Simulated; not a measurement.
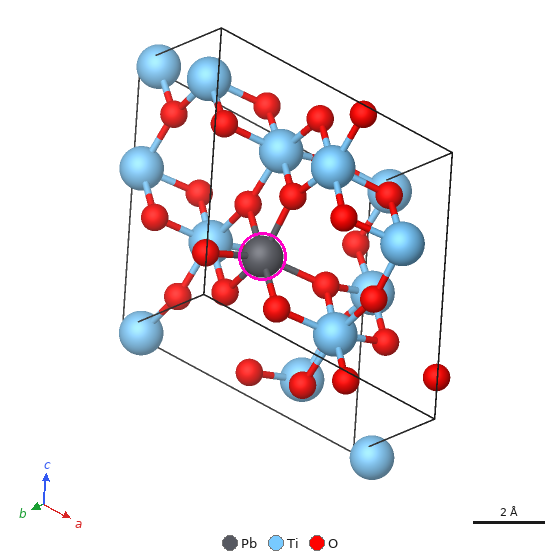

A ball-and-stick picture of a crystal structure, seen from a general direction. The parallelepiped is the supercell. The host is TiO2, in a cell of 30 sites, and the cell is neutral. A ring marks the defect's site.

> Which defect is modelled here, and what are its neighbours?

Lead on a titanium site (a substitutional impurity). It is bonded to six O at about 2.1 Å. Some metal-metal contacts may not be counted.

The atoms were relaxed in the host's cell with the program, DFT PBEsol, scalar-relativistic, plane waves, PAW.

The PBEsol relaxation behind this (30 atoms in its input) needed 40 s on 8 threads of Arm Neoverse V1, with a peak memory of 1.1 GiB. The machine was shared, so the time is rough. The program was a development build.
